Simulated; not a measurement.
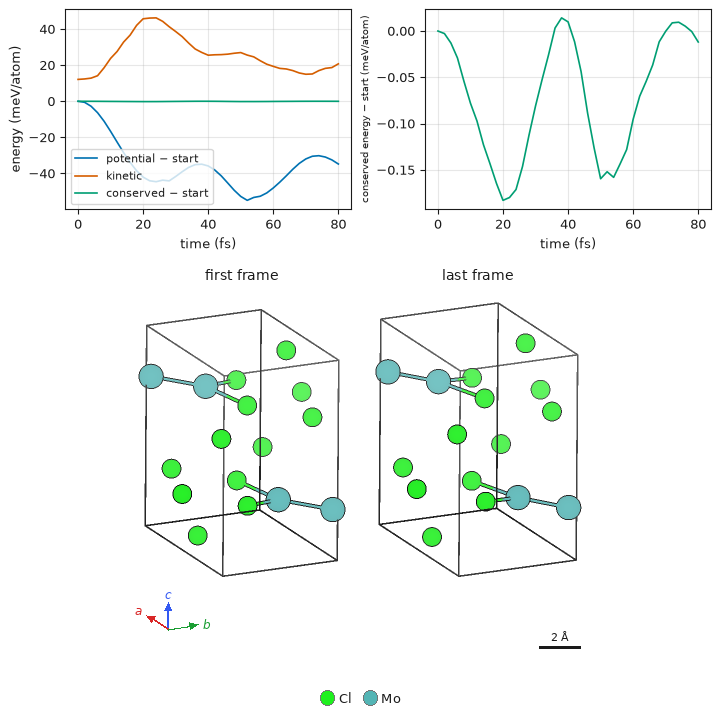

A Born-Oppenheimer molecular dynamics run of a 16-atom cell of MoCl3 (set up in C2/c), 80 fs long. A ball-and-stick model of the reduced simulation cell, seen from a free direction. Bonds to atoms that aren't drawn are left out. Lengths and directions refer to the drawn axes.

Computed with DFT, PAW plane waves, PBE. Settings: plane-wave cutoff 420 eV; k-point mesh 3 × 3 × 2; cold smearing 0.15 eV; Langevin thermostat and barostat (NPT); set temperature 100 K; time step 2 fs; target pressure 0 GPa.

### How well is the energy conserved, and can the run be trusted?

The conserved quantity stays between −0.18 and 0.014 meV per atom of its start. A straight-line fit has a slope that amounts to +0.053 meV per atom over 80 fs (0.2 % of the mean kinetic energy), and the ripple about it is 0.6 % of the kinetic energy's fluctuation. With a drift under 2 % and a ripple under 7 %, the integration is accurate. The mean temperature in the second half is 163 K (standard deviation 32 K). That is above the set 100 K, because the structure releases potential energy faster than the thermostat removes it. The potential energy still changes at the end, so equilibrium isn't shown. The potential energy in the second half lies on average 41.5 meV per atom below the first frame. The mean pressure there is −0.7 GPa. The volume ends +7.7 % from the start.

Run time: the run behind this (16 atoms in its input) took 22 min of wall time on 2 threads (processor not recorded). Launch command: `dft run input.yaml --threads 2 --pin off --max-ram 2560MiB --backend cpu --events-out ev --progress --plain --runs-dir out`. The program was a development build.
